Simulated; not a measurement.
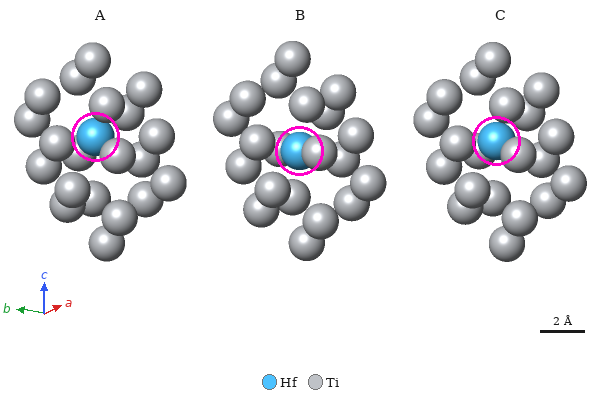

3 geometries from a converged minimum-energy path of a defect cell of composition HfTi₁₄ (15 atoms in the cell), shuffled. The picture is a spheres-only view of the atoms within 4.5 Å of the middle of the path, seen from a free direction. The moving atom is ringed, with any periodic copies.

Computed with an electronic-structure code, DFT PBE, scalar-relativistic, plane waves, PAW. Run with plane-wave cutoff 420 eV; k-point mesh 4 × 4 × 4; Gaussian smearing 0.1 eV; 5 movable images; climbing image.

Q: Which frame is the top of the path?

A: B. In order along the path, whose images run from 0 to 6: B (image 3, +0.78 eV), C (image 5, +0.15 eV), A (image 6, 0.00 eV). The Hf atom travels furthest, 1.70 Å from end to end, along [1 1 1], on a straight line. At the highest image its nearest neighbour (Ti) is 2.74 Å away, against 2.72 Å at the start, and the surrounding atoms stand up to 0.05 Å off the mean of their end positions.

Limits of the set-up: the periodic images lie only 6.5 Å apart, so the values are limited by the cell's size.

Run time: the PBE path search behind this (15 atoms in its input) needed 8.5 min of wall time on 4 threads of Intel Xeon Platinum 8488C (Sapphire Rapids), with a peak memory of 4.3 GiB. The host was shared, so the time is rough. The program was a development build.
